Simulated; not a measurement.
System: Mg15BO16 (cell with a defect).

```cif
data_structure
_symmetry_space_group_name_H-M 'P 1'
_symmetry_Int_Tables_number 1
_cell_length_a 7.2989
_cell_length_b 7.2989
_cell_length_c 7.2989
_cell_angle_alpha 109.471
_cell_angle_beta 109.471
_cell_angle_gamma 109.471
_cell_volume 299.34
loop_
_atom_site_label
_atom_site_type_symbol
_atom_site_fract_x
_atom_site_fract_y
_atom_site_fract_z
_atom_site_occupancy
B1 B 0.25000 0.75000 0.00000 1
Mg1 Mg 0.00168 0.99832 0.00000 1
Mg2 Mg 0.49832 0.75000 0.75168 1
Mg3 Mg 0.75000 0.25000 0.00000 1
Mg4 Mg 0.25000 0.99832 0.75168 1
Mg5 Mg 0.49832 0.50168 0.00000 1
Mg6 Mg 0.00168 0.25336 0.75168 1
Mg7 Mg 0.75000 0.75000 0.50000 1
Mg8 Mg 0.49832 0.99832 0.49664 1
Mg9 Mg 0.75336 0.50168 0.75168 1
Mg10 Mg 0.00168 0.75000 0.24832 1
Mg11 Mg 0.25000 0.25000 0.50000 1
Mg12 Mg 0.00168 0.50168 0.50336 1
Mg13 Mg 0.74664 0.99832 0.24832 1
Mg14 Mg 0.49832 0.24664 0.24832 1
Mg15 Mg 0.25000 0.50168 0.24832 1
O1 O 0.25000 0.50305 0.75305 1
O2 O 0.00305 0.75000 0.75305 1
O3 O 0.50000 0.50000 0.50000 1
O4 O 0.75000 0.00000 0.75000 1
O5 O 0.25000 0.75000 0.50000 1
O6 O 0.50000 0.25000 0.75000 1
O7 O 0.00000 0.00000 0.50000 1
O8 O 0.75000 0.50000 0.25000 1
O9 O 0.49695 0.75000 0.24695 1
O10 O 0.75000 0.25000 0.50000 1
O11 O 0.00305 0.50305 0.00000 1
O12 O 0.25000 0.99695 0.24695 1
O13 O 0.00000 0.25000 0.25000 1
O14 O 0.75000 0.75000 0.00000 1
O15 O 0.49695 0.99695 0.00000 1
O16 O 0.25000 0.25000 0.00000 1
```

Spin-polarised.

These are results of DFT PBEsol, scalar-relativistic, plane waves, PAW, not measurements.

### Predict the valence pseudo-density, electron localisation function and spin density between the atoms.

B–O (2.08 Å): the density is about 0.43 e/Å³ at the midpoint; the ELF peaks at about 0.80 in the valence shell of O, 0.6 Å from its nucleus, and drops to about 0.45 between the two atoms.
Mg–O (2.11 Å): ρ at the midpoint is about 0.34 e/Å³; the ELF peaks at about 0.85 in the valence shell of O, 0.6 Å from its nucleus, and is about 0.30 at the midpoint (a largely ionic contact).
The spin density sits on B: +0.4 μB in one cell of 32 atoms, with smaller moments on other sites: O (up to +0.06 μB): with much of the spin spread outside that site. The cell of the calculation (32 atoms) carries 1.0 μB of net spin moment.

### Does the calculation make it a metal, or give it a gap?

It is gapped, with a Kohn–Sham gap of 0.68 eV on the k-point mesh, an upper bound to the gap of this method.

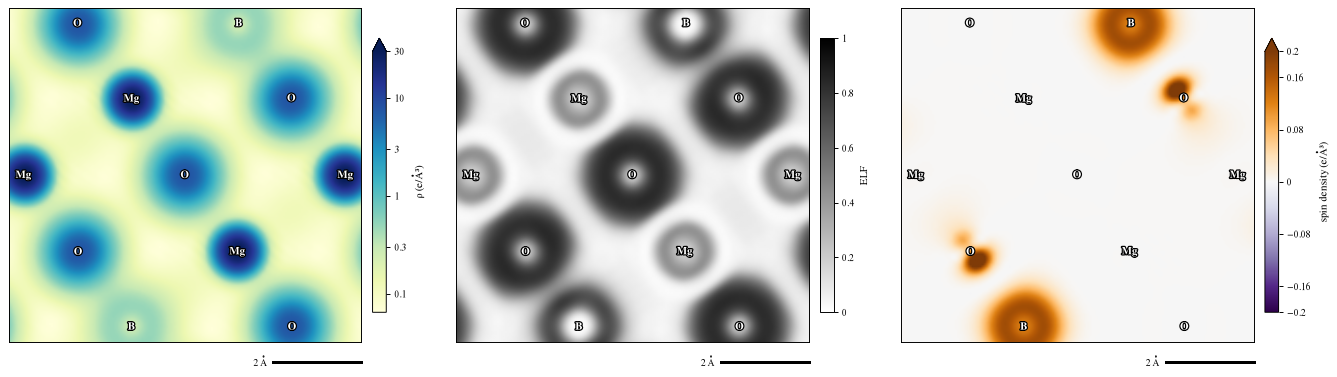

Computed valence pseudo-density, electron localisation function and spin density on the (11̄0) plane of the calculation cell, in this order. 

The density is the valence pseudo-density of a PAW calculation; it isn't the true density close to the nuclei.

Time and hardware: the PBEsol relaxation behind this (32 atoms in its input) took 14 s on 8 threads of Arm Neoverse V1, with a peak memory of 1.1 GiB. Command: `dft run input.yaml --threads 8 --pin off --max-ram 16384MiB --backend cpu --events-out ev --progress --plain --runs-dir out`. The host was shared, and the program was a development build.
